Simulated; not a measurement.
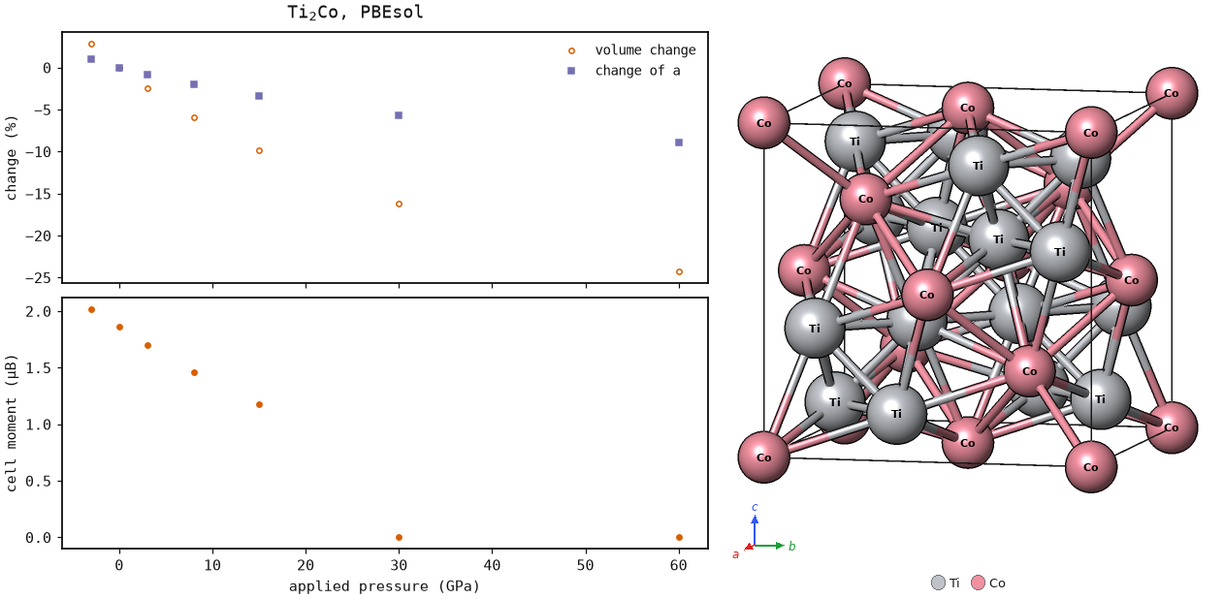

Figure. Volume change, change of a and cell moment against applied pressure for Ti₂Co, space group Fd-3m (No. 227). The conventional cell is drawn beside the plot.

The change of b equals the change of a; the change of c equals the change of a.

The volume change falls from 2.87 % at applied pressure −3 GPa to −24.33 % at 60 GPa. The change of a falls from 0.95 % at applied pressure −3 GPa to −8.87 % at 60 GPa. The cell moment falls from 2.02 μB at applied pressure −3 GPa to 0.00 μB at 60 GPa; the moment is lost at 30 GPa and 60 GPa. The solid is metallic at every point.

Calculation: volume, enthalpy and cell of a crystal along a series of hydrostatic pressures at zero temperature, keeping its symmetry; changes are against the given cell; the k mesh follows the cell and the gap; plane waves with PAW datasets, Γ-centred k mesh. Level: PBEsol, collinear spin.

| setting | value |
| --- | --- |
| wave cutoff | 420 eV |
| occupations | Gaussian |
| k mesh at zero pressure | 10×10×10 |
| smearing width at zero pressure | 0.1 eV |

Cell as given: a = 4.935 Å, b = 4.935 Å, c = 4.935 Å, α = 60.00°, β = 60.00°, γ = 60.00°; 6 atoms.

Caveats: far from the equilibrium volume; starting moments lost.

One of the inputs:
```
crystal:
  lattice:
    - [0.0, 3.4168387479, 3.4168387479]
    - [3.4168387479, 0.0, 3.4168387479]
    - [3.4168387479, 3.4168387479, 0.0]
  atoms:
    - { symbol: Ti, position: [0.125, 0.125, 0.125] }
    - { symbol: Ti, position: [0.625, 0.125, 0.125] }
    - { symbol: Ti, position: [0.125, 0.125, 0.625] }
    - { symbol: Ti, position: [0.125, 0.625, 0.125] }
    - { symbol: Co, position: [0.5, 0.5, 0.5], spin: 0.99 }
    - { symbol: Co, position: [0.75, 0.75, 0.75], spin: 0.99 }
basis:
  ecutwfc: 420
kpoints:
  mp_grid: { grid: [10, 10, 10] }
hamiltonian:
  xc: pbesol
scf:
  occupations: { method: gaussian, width: 0.1 }
output:
  forces: true
  stress: true
  eigenvalues: true
  populations: true
magnetization:
  spin_polarized: true
relax:
  adjacent_minimum: "off"
  f_tol: 0.008
  max_steps: 50
  cell: { stress_tol: 0.08, p_target: 8.0 }
```

Run as:
```bash
dft run input.yaml --threads 1 --pin off --max-ram 2560MiB --backend cpu --events-out ev --progress --plain --runs-dir out
```

Run times: 7 timed runs behind this (inputs of 6 atoms) took 50 s to 1.9 min of wall time each (median 96 s), on one thread of Intel Xeon 6975P-C (Granite Rapids) or Intel Xeon Platinum 8488C (Sapphire Rapids). Of these: PBEsol cell relaxation, 1.8 min. The hosts were shared, so the times are rough. The program was a development build.
